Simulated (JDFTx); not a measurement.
# Geometry relaxation of VO2 (part 1 of 4)

- system: VO2 (P4₂/mnm, 6 atoms in the cell)
- method: Kohn-Sham DFT of a periodic cell, PBE with D3(BJ), PseudoDojo-SR-PBE-0.5-standard, spin-polarised (JDFTx 1.7.0 (patched build))

The structure derives from a Materials Project entry.

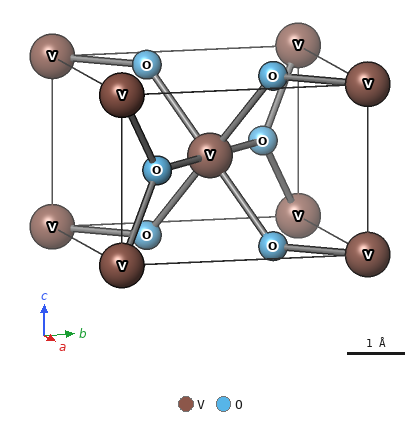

The starting structure (ball-and-stick view of the cell of the calculation, seen slightly off an axis). An atom can appear more than once, as a periodic image.

### Summary

| quantity | value |
| --- | --- |
| outcome | converged |
| space group (tolerance 0.01 Å) | P4₂/mnm (136) |
| electrons treated | 50 |
| free energy | −5641.0194 eV |
| Fermi energy | 11.201 eV |
| gap on the k-point mesh | none (metallic) |
| net moment of the cell | 2.00 μB |
| integrated absolute moment | 2.58 μB |
| pressure | 0.01 GPa |
| final volume | 58.42 Å³ |
| largest force (length of the vector) at the end | 0.001 eV/Å |
| final cell | a = 4.536 Å, b = 4.536 Å, c = 2.840 Å, α = 90.00°, β = 90.00°, γ = 90.00° |
| hardware | 1 thread of AMD EPYC (Zen 5), 16 GiB of memory available, shared host |
| wall time | 5.9 min |
| peak memory | 0.28 GiB |

### Notes

The settings depart from the standard set-up of this series, which can bear on the numbers. Points of doubt noted for this run: coarse mesh.

### The input
```
include VO2.lattice
coords-type Lattice
include VO2.ionpos

ion-species pseudo/V.upf
ion-species pseudo/O.upf
elec-cutoff 42 336
elec-ex-corr gga-PBE
van-der-waals D3BJ
kpoint-folding 2 2 4
elec-smearing Fermi 0.0018374661
elec-n-bands 36
spintype z-spin
initial-magnetic-moments V 2 2
elec-initial-magnetization 4 no
electronic-SCF nIterations 100 energyDiffThreshold 1e-09
electronic-minimize nIterations 30 energyDiffThreshold 1e-7
forces-output-coords Cartesian
lattice-minimize nIterations 40 energyDiffThreshold 1e-6

dump-name run.$VAR
dump End Ecomponents EigStats BandEigs Kpoints Forces Stress
```

### File VO2.lattice
```
lattice \
    8.5173774542     0.0000000000     0.0000000000 \
    0.0000000000     8.5173774542     0.0000000000 \
    0.0000000000     0.0000000000     5.7531767001
```

### File VO2.ionpos
```
ion V      0.5000000000     0.5000000000     0.5000000000 1
ion V      0.0000000000     0.0000000000     0.0000000000 1
ion O      0.2003580000     0.7996420000     0.5000000000 1
ion O      0.7996420000     0.2003580000     0.5000000000 1
ion O      0.7003580000     0.7003580000     0.0000000000 1
ion O      0.2996420000     0.2996420000     0.0000000000 1
```

Launched with:
```bash
jdftx -c 1 -i VO2.in -o VO2.out
```

### Log
```
*************** JDFTx 1.7.0 (patched build) ***************

Input parsed successfully to the following command list (including defaults):
[... the input with its defaults ...]

---------- Setting up symmetries ----------

Found 16 point-group symmetries of the bravais lattice
Found 16 space-group symmetries with basis
Applied RMS atom displacement 7.62993e-17 bohrs to make symmetries exact.

---------- Initializing the Grid ----------
R =
[      8.51738            0            0  ]
[            0      8.51738            0  ]
[            0            0      5.75318  ]
unit cell volume = 417.368
G =
[    0.73769          0          0  ]
[          0    0.73769          0  ]
[          0          0    1.09212  ]
Minimum fftbox size, Smin = [  72  72  48  ]
Chosen fftbox size, S = [  72  72  48  ]

---------- Initializing tighter grid for wavefunction operations ----------
R =
[      8.51738            0            0  ]
[            0      8.51738            0  ]
[            0            0      5.75318  ]
unit cell volume = 417.368
G =
[    0.73769          0          0  ]
[          0    0.73769          0  ]
[          0          0    1.09212  ]
Minimum fftbox size, Smin = [  52  52  36  ]
Chosen fftbox size, S = [  54  54  36  ]

---------- Exchange Correlation functional ----------
Initalized PBE GGA exchange.
Initalized PBE GGA correlation.

---------- Setting up pseudopotentials ----------
Width of ionic core gaussian charges (only for fluid interactions / plotting) set to 0

Reading pseudopotential file 'pseudo/V.upf':
  'V' pseudopotential, 'PBE' functional
  Generated using ONCVPSP code by D. R. Hamann
  13 valence electrons, 4 orbitals, 6 projectors, 1001 radial grid points, with lMax = 2
    3S    l: 0   occupation:  2.0   eigenvalue: -2.581105
    3P    l: 1   occupation:  6.0   eigenvalue: -1.618486
    3D    l: 2   occupation:  3.0   eigenvalue: -0.189795
    4S    l: 0   occupation:  2.0   eigenvalue: -0.172804
  Core radius for overlap checks: 1.61 bohrs.

Reading pseudopotential file 'pseudo/O.upf':
  'O' pseudopotential, 'PBE' functional
  Generated using ONCVPSP code by D. R. Hamann
  6 valence electrons, 2 orbitals, 5 projectors, 936 radial grid points, with lMax = 2
    2S    l: 0   occupation:  2.0   eigenvalue: -0.880572
    2P    l: 1   occupation:  4.0   eigenvalue: -0.331869
  Core radius for overlap checks: 1.39 bohrs.

Initialized 2 species with 6 total atoms.

Folded 1 k-points by 2x2x4 to 16 k-points.

---------- Setting up k-points, bands, fillings ----------
Reduced to 9 k-points under symmetry.
Computing the number of bands and number of electrons
Calculating initial fillings.
nElectrons:  50.000000   nBands: 36   nStates: 18

----- Setting up reduced wavefunction bases (one per k-point) -----
average nbasis = 5424.438 , ideal nbasis = 5426.096

Initializing DFT-D3(BJ) calculator:
	Parameters set for gga-PBE functional
	s6:  1.000  s8:  0.787
	a1:  0.429  a2:  4.441
	Per-atom parameters loaded for:
	 V:  sqrtQ[a0]:  6.077  Rcov[a0]:  2.287  CN: [ 0.00 1.91 2.91 ]
	 O:  sqrtQ[a0]:  2.594  Rcov[a0]:  1.191  CN: [ 0.00 0.99 1.99 ]

---------- Setting up ewald sum ----------
Optimum gaussian width for ewald sums = 2.211692 bohr.
Real space sum over 891 unit cells with max indices [  4  4  5  ]
Reciprocal space sum over 2475 terms with max indices [  7  7  5  ]

Computing DFT-D3 correction:
# coordination-number V 9.116 9.116
# coordination-number O 3.021 3.021 3.021 3.021
# diagonal-C6 V 269.33 269.33
# diagonal-C6 O 10.37 10.37 10.37 10.37
EvdW_6 =   -0.030826
EvdW_8 =   -0.019601

---------- Allocating electronic variables ----------
Initializing wave functions:  linear combination of atomic orbitals
V (M=2) pseudo-atom majority spin occupations:   s ( 1 0 )  p ( 3 )  d ( 3.5 )
V (M=2) pseudo-atom minority spin occupations:   s ( 1 0 )  p ( 3 )  d ( 1.5 )
O pseudo-atom occupations:   s ( 2 )  p ( 4 )
	FillingsUpdate:  mu: +1.530224804  nElectrons: 50.000000  magneticMoment: [ Abs: 0.44290  Tot: +0.44115 ]
LCAOMinimize: Iter:   0  F: -183.3583088957780660  |grad|_K:  3.170e-02  alpha:  1.000e+00
	FillingsUpdate:  mu: +0.681804998  nElectrons: 50.000000  magneticMoment: [ Abs: 0.36277  Tot: +0.36175 ]
LCAOMinimize: Iter:   1  F: -199.9132764748196109  |grad|_K:  2.311e-02  alpha:  6.850e-01  linmin:  1.374e-01  cgtest: -1.122e+00
LCAOMinimize: 	Bad step direction: g.d > 0.
[... 60 lines of inner loops ...]
LCAOMinimize: 	Predicted alpha/alphaT>3.000000, increasing alphaT to 6.948779e-01.
	FillingsUpdate:  mu: +0.400594243  nElectrons: 50.000000  magneticMoment: [ Abs: 2.85711  Tot: +2.00000 ]
LCAOMinimize: Iter:  24  F: -207.1050607808981567  |grad|_K:  7.986e-07  alpha:  7.102e-01  linmin:  3.600e-05  cgtest:  1.068e-02
LCAOMinimize: Converged (|Delta F|<1.000000e-06 for 2 iters).

--------- Lattice Minimization ---------

Computing DFT-D3 correction:
# coordination-number V 9.116 9.116
# coordination-number O 3.021 3.021 3.021 3.021
# diagonal-C6 V 269.33 269.33
# diagonal-C6 O 10.37 10.37 10.37 10.37
EvdW_6 =   -0.030826
EvdW_8 =   -0.019601

-------- Electronic minimization -----------
Will mix electronic density at each iteration.
	FillingsUpdate:  mu: +0.400594243  nElectrons: 50.000000  magneticMoment: [ Abs: 2.85711  Tot: +2.00000 ]
	FillingsUpdate:  mu: +0.396891819  nElectrons: 50.000000  magneticMoment: [ Abs: 2.85711  Tot: +2.00000 ]
SCF: Cycle:  0   F: -207.252865746514090   dF: -1.478e-01   |Residual|: 2.681e-01   |deigs|: 1.885e-02
	FillingsUpdate:  mu: +0.393031462  nElectrons: 50.000000  magneticMoment: [ Abs: 2.79755  Tot: +2.00000 ]
SCF: Cycle:  1   F: -207.261575015174913   dF: -8.709e-03   |Residual|: 1.324e-01   |deigs|: 2.177e-02
	FillingsUpdate:  mu: +0.369331375  nElectrons: 50.000000  magneticMoment: [ Abs: 2.63406  Tot: +2.00000 ]
SCF: Cycle:  2   F: -207.278308994678127   dF: -1.673e-02   |Residual|: 1.039e-01   |deigs|: 2.110e-02
	FillingsUpdate:  mu: +0.370177785  nElectrons: 50.000000  magneticMoment: [ Abs: 2.67792  Tot: +2.00000 ]
SCF: Cycle:  3   F: -207.290891934774464   dF: -1.258e-02   |Residual|: 1.735e-02   |deigs|: 5.079e-03
	FillingsUpdate:  mu: +0.371248505  nElectrons: 50.000000  magneticMoment: [ Abs: 2.72399  Tot: +2.00000 ]
SCF: Cycle:  4   F: -207.290924540774370   dF: -3.261e-05   |Residual|: 7.132e-03   |deigs|: 1.502e-03
	FillingsUpdate:  mu: +0.371294524  nElectrons: 50.000000  magneticMoment: [ Abs: 2.73059  Tot: +2.00000 ]
SCF: Cycle:  5   F: -207.290937050204434   dF: -1.251e-05   |Residual|: 2.115e-03   |deigs|: 1.746e-04
	FillingsUpdate:  mu: +0.371264063  nElectrons: 50.000000  magneticMoment: [ Abs: 2.72846  Tot: +2.00000 ]
SCF: Cycle:  6   F: -207.290938147105066   dF: -1.097e-06   |Residual|: 1.192e-03   |deigs|: 1.278e-04
	FillingsUpdate:  mu: +0.371271617  nElectrons: 50.000000  magneticMoment: [ Abs: 2.72860  Tot: +2.00000 ]
SCF: Cycle:  7   F: -207.290938532025422   dF: -3.849e-07   |Residual|: 6.459e-04   |deigs|: 3.501e-05
	FillingsUpdate:  mu: +0.371284810  nElectrons: 50.000000  magneticMoment: [ Abs: 2.72938  Tot: +2.00000 ]
SCF: Cycle:  8   F: -207.290938535913710   dF: -3.888e-09   |Residual|: 3.046e-04   |deigs|: 2.946e-05
	FillingsUpdate:  mu: +0.371271456  nElectrons: 50.000000  magneticMoment: [ Abs: 2.72897  Tot: +2.00000 ]
SCF: Cycle:  9   F: -207.290938587011937   dF: -5.110e-08   |Residual|: 1.472e-04   |deigs|: 2.494e-05
	FillingsUpdate:  mu: +0.371280054  nElectrons: 50.000000  magneticMoment: [ Abs: 2.72901  Tot: +2.00000 ]
SCF: Cycle: 10   F: -207.290938597956995   dF: -1.095e-08   |Residual|: 4.502e-05   |deigs|: 9.877e-06
	FillingsUpdate:  mu: +0.371284595  nElectrons: 50.000000  magneticMoment: [ Abs: 2.72909  Tot: +2.00000 ]
SCF: Cycle: 11   F: -207.290938599536474   dF: -1.579e-09   |Residual|: 1.639e-05   |deigs|: 5.115e-06
	FillingsUpdate:  mu: +0.371285007  nElectrons: 50.000000  magneticMoment: [ Abs: 2.72911  Tot: +2.00000 ]
SCF: Cycle: 12   F: -207.290938599836153   dF: -2.997e-10   |Residual|: 1.056e-05   |deigs|: 5.230e-07
	FillingsUpdate:  mu: +0.371284670  nElectrons: 50.000000  magneticMoment: [ Abs: 2.72912  Tot: +2.00000 ]
SCF: Cycle: 13   F: -207.290938599929035   dF: -9.288e-11   |Residual|: 4.161e-06   |deigs|: 5.193e-07
SCF: Converged (|Delta E|<1.000000e-09 for 2 iters).

Setting wave functions to eigenvectors of Hamiltonian

Computing DFT-D3 correction:
# coordination-number V 9.116 9.116
# coordination-number O 3.021 3.021 3.021 3.021
# diagonal-C6 V 269.33 269.33
# diagonal-C6 O 10.37 10.37 10.37 10.37
EvdW_6 =   -0.030826
EvdW_8 =   -0.019601
# Lattice vectors:
R =
[      8.51738            0            0  ]
[            0      8.51738            0  ]
[            0            0      5.75318  ]
unit cell volume = 417.368

# Strain tensor in Cartesian coordinates:
[            0            0            0  ]
[            0            0            0  ]
[            0            0            0  ]

# Stress tensor in Cartesian coordinates [Eh/a0^3]:
[  0.000246073            0            0  ]
[            0  0.000246073            0  ]
[            0            0  0.000840351  ]

# Ionic positions in lattice coordinates:
ion V   0.500000000000000   0.500000000000000   0.500000000000000 1
ion V   0.000000000000000   0.000000000000000   0.000000000000000 1
ion O   0.200358000000000   0.799642000000000   0.500000000000000 1
ion O   0.799642000000000   0.200358000000000   0.500000000000000 1
ion O   0.700358000000000   0.700358000000000   0.000000000000000 1
ion O   0.299642000000000   0.299642000000000   0.000000000000000 1

# Forces in Cartesian coordinates:
force V   0.000000000000000   0.000000000000000   0.000000000000000 1
force V   0.000000000000000  -0.000000000000000  -0.000000000000000 1
force O  -0.002198836400296   0.002198836400297   0.000000000000000 1
force O   0.002198836400296  -0.002198836400296   0.000000000000000 1
force O  -0.002198836400296  -0.002198836400296   0.000000000000000 1
force O   0.002198836400296   0.002198836400296   0.000000000000000 1

# Energy components:
   Eewald =     -147.0959379538971916
       EH =       51.6766630264478337
     Eloc =     -174.5182779816226173
      Enl =       -8.4826896814762343
     EvdW =       -0.0504272972509548
      Exc =      -39.4228873076842845
 Exc_core =        6.7223695302442650
       KE =      103.8817208800928285
-------------------------------------
     Etot =     -207.2894667851464305
       TS =        0.0014718147825945
-------------------------------------
        F =     -207.2909385999290350

LatticeMinimize: Iter:   0  F: -207.290938599929035  |grad|_K:  5.118e-02

#--- Lowdin population analysis ---
# oxidation-state V +1.392 +1.392
# magnetic-moments V +1.202 +1.202
# oxidation-state O -0.660 -0.660 -0.660 -0.660
# magnetic-moments O -0.105 -0.105 -0.105 -0.105

Computing DFT-D3 correction:
# coordination-number V 9.223 9.223
# coordination-number O 3.028 3.028 3.028 3.028
# diagonal-C6 V 269.33 269.33
# diagonal-C6 O 10.37 10.37 10.37 10.37
EvdW_6 =   -0.031143
EvdW_8 =   -0.019803

-------- Electronic minimization -----------
Will mix electronic density at each iteration.
	FillingsUpdate:  mu: +0.371284670  nElectrons: 50.000000  magneticMoment: [ Abs: 2.70202  Tot: +1.98014 ]
	FillingsUpdate:  mu: +0.379245600  nElectrons: 50.000000  magneticMoment: [ Abs: 2.72647  Tot: +2.00000 ]
SCF: Cycle:  0   F: -207.292912094355643   dF: +3.626e-04   |Residual|: 1.865e-02   |deigs|: 1.605e-05
	FillingsUpdate:  mu: +0.376593651  nElectrons: 50.000000  magneticMoment: [ Abs: 2.69541  Tot: +2.00000 ]
SCF: Cycle:  1   F: -207.292742384828387   dF: +1.697e-04   |Residual|: 2.010e-02   |deigs|: 2.830e-03
	FillingsUpdate:  mu: +0.378200768  nElectrons: 50.000000  magneticMoment: [ Abs: 2.70723  Tot: +2.00000 ]
SCF: Cycle:  2   F: -207.293409473515766   dF: -6.671e-04   |Residual|: 3.891e-03   |deigs|: 1.566e-03
	FillingsUpdate:  mu: +0.378118484  nElectrons: 50.000000  magneticMoment: [ Abs: 2.70532  Tot: +2.00000 ]
SCF: Cycle:  3   F: -207.293411335486269   dF: -1.862e-06   |Residual|: 1.149e-03   |deigs|: 1.148e-04
	FillingsUpdate:  mu: +0.378111538  nElectrons: 50.000000  magneticMoment: [ Abs: 2.70655  Tot: +2.00000 ]
SCF: Cycle:  4   F: -207.293411920644417   dF: -5.852e-07   |Residual|: 4.526e-04   |deigs|: 5.245e-05
	FillingsUpdate:  mu: +0.378122960  nElectrons: 50.000000  magneticMoment: [ Abs: 2.70627  Tot: +2.00000 ]
SCF: Cycle:  5   F: -207.293412027903884   dF: -1.073e-07   |Residual|: 2.224e-04   |deigs|: 1.365e-05
	FillingsUpdate:  mu: +0.378129465  nElectrons: 50.000000  magneticMoment: [ Abs: 2.70598  Tot: +2.00000 ]
SCF: Cycle:  6   F: -207.293412059187006   dF: -3.128e-08   |Residual|: 6.733e-05   |deigs|: 7.235e-06
	FillingsUpdate:  mu: +0.378129772  nElectrons: 50.000000  magneticMoment: [ Abs: 2.70598  Tot: +2.00000 ]
SCF: Cycle:  7   F: -207.293412068579499   dF: -9.392e-09   |Residual|: 3.741e-05   |deigs|: 1.637e-06
	FillingsUpdate:  mu: +0.378128375  nElectrons: 50.000000  magneticMoment: [ Abs: 2.70595  Tot: +2.00000 ]
SCF: Cycle:  8   F: -207.293412071333677   dF: -2.754e-09   |Residual|: 1.354e-05   |deigs|: 1.641e-06
	FillingsUpdate:  mu: +0.378127886  nElectrons: 50.000000  magneticMoment: [ Abs: 2.70594  Tot: +2.00000 ]
SCF: Cycle:  9   F: -207.293412072188914   dF: -8.552e-10   |Residual|: 5.291e-06   |deigs|: 6.487e-07
	FillingsUpdate:  mu: +0.378127851  nElectrons: 50.000000  magneticMoment: [ Abs: 2.70593  Tot: +2.00000 ]
SCF: Cycle: 10   F: -207.293412072521193   dF: -3.323e-10   |Residual|: 2.887e-06   |deigs|: 1.961e-07
SCF: Converged (|Delta E|<1.000000e-09 for 2 iters).

Setting wave functions to eigenvectors of Hamiltonian

Computing DFT-D3 correction:
# coordination-number V 9.223 9.223
# coordination-number O 3.028 3.028 3.028 3.028
# diagonal-C6 V 269.33 269.33
# diagonal-C6 O 10.37 10.37 10.37 10.37
EvdW_6 =   -0.031143
EvdW_8 =   -0.019803
# Lattice vectors:
R =
[      8.50171            0            0  ]
[            0      8.50171            0  ]
[            0            0      5.71705  ]
unit cell volume = 413.223

# Strain tensor in Cartesian coordinates:
[  -0.00183895            0            0  ]
[            0  -0.00183895            0  ]
[            0            0  -0.00628011  ]

# Stress tensor in Cartesian coordinates [Eh/a0^3]:
[  0.000181053            0            0  ]
[            0  0.000181053            0  ]
[            0            0   0.00077175  ]

# Ionic positions in lattice coordinates:
ion V   0.500000000000000   0.500000000000000   0.500000000000000 1
ion V   0.000000000000000   0.000000000000000   0.000000000000000 1
ion O   0.200099841146278   0.799900158853722   0.500000000000000 1
ion O   0.799900158853722   0.200099841146278   0.500000000000000 1
ion O   0.700099841146278   0.700099841146278   0.000000000000000 1
ion O   0.299900158853722   0.299900158853722   0.000000000000000 1

# Forces in Cartesian coordinates:
force V   0.000000000000000   0.000000000000000   0.000000000000000 1
force V   0.000000000000000   0.000000000000000   0.000000000000000 1
force O  -0.001748664259290   0.001748664259290   0.000000000000000 1
force O   0.001748664259290  -0.001748664259290   0.000000000000000 1
force O  -0.001748664259290  -0.001748664259290   0.000000000000000 1
force O   0.001748664259290   0.001748664259290   0.000000000000000 1

# Energy components:
   Eewald =     -147.5246133308145318
       EH =       51.5053864862312949
     Eloc =     -173.9560019675137994
      Enl =       -8.4896749588534774
     EvdW =       -0.0509456299609726
      Exc =      -39.4428870309843731
 Exc_core =        6.7223695715544771
       KE =      103.9442591360386103
-------------------------------------
     Etot =     -207.2921077243027526
       TS =        0.0013043482184421
-------------------------------------
        F =     -207.2934120725211926

LatticeMinimize: Iter:   1  F: -207.293412072521193  |grad|_K:  4.523e-02  alpha:  1.000e+00  linmin: -7.457e-01

#--- Lowdin population analysis ---
# oxidation-state V +1.388 +1.388
# magnetic-moments V +1.196 +1.196
# oxidation-state O -0.658 -0.658 -0.658 -0.658
# magnetic-moments O -0.102 -0.102 -0.102 -0.102

Computing DFT-D3 correction:
# coordination-number V 9.767 9.767
# coordination-number O 3.059 3.059 3.059 3.059
# diagonal-C6 V 269.33 269.33
# diagonal-C6 O 10.37 10.37 10.37 10.37
EvdW_6 =   -0.032888
EvdW_8 =   -0.020920
```
